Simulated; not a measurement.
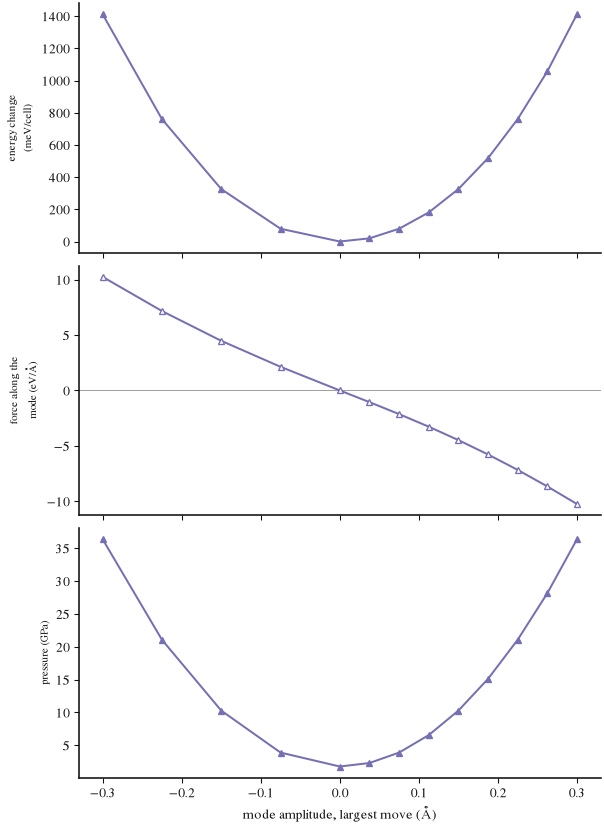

Calculation: a normal mode of the cell frozen into a crystal at growing amplitude, by plane-wave density functional theory with PAW datasets, free energies less that of the undisturbed cell, pressure positive in compression; scalar-relativistic. Level: PBE, no spin polarisation.

- wave cutoff: 420 eV
- k mesh: 18×18×14
- occupations: Gaussian
- smearing width: 0.15 eV
- k shift: (0, 0, 0) (mesh steps)
- start: as given

Structure:
```yaml
crystal:
  lattice:
    - [0.00000, -1.80750, -1.80750]
    - [0.00000, 1.80750, -1.80750]
    - [3.61500, 0.00000, 0.00000]
  atoms:
    - { symbol: Cu, position: [0.50000, 0.50000, 0.50000] }
    - { symbol: Cu, position: [0.00000, 0.00000, 0.00000] }
```

Displacement pattern for amplitude 1 (x, y, z for each atom, in the order of the cell):
```csv
atom,x,y,z
Cu1,1.00,0.00,0.00
Cu2,-1.00,0.00,0.00
```

Energy change, force along the mode and pressure against mode amplitude for Cu, space group Fm-3m (No. 225).

The points at mode amplitude −0.225, −0.075, 0.15 and 0.3 follow from computed ones by symmetry.

The energy rises on both sides of the starting structure, which is therefore the lowest of these points. The energy change is 1410.6 meV/cell at mode amplitude −0.3000 Å and 1410.6 meV/cell at 0.3000 Å; the lowest computed point is at mode amplitude 0.0000 Å (0.0 meV/cell). The force along the mode falls from 10.2 eV/Å at mode amplitude −0.3000 Å to −10.2 eV/Å at 0.3000 Å, and changes sign near 0.000 Å. The pressure goes from 36.3 GPa at mode amplitude −0.3000 Å to 36.3 GPa at 0.3000 Å, not monotonically, with a low of 1.8 GPa at 0.0000 Å. The harmonic force constant k (E = k x²/2 near the start) is 28 eV/Å².

Limits of the calculation: reference crystal is not relaxed.

Time and hardware: 9 of the runs behind this (PBE single point; inputs of 2 atoms) took 5.2 to 7.5 s of wall time each (median 5.5 s), on 2 threads of Arm Neoverse V2. Launch command: `dft run input.yaml --threads 2 --pin off --max-ram 5120MiB --backend cpu --events-out ev --progress --plain --runs-dir out`. The hosts were shared, and the program was a development build.
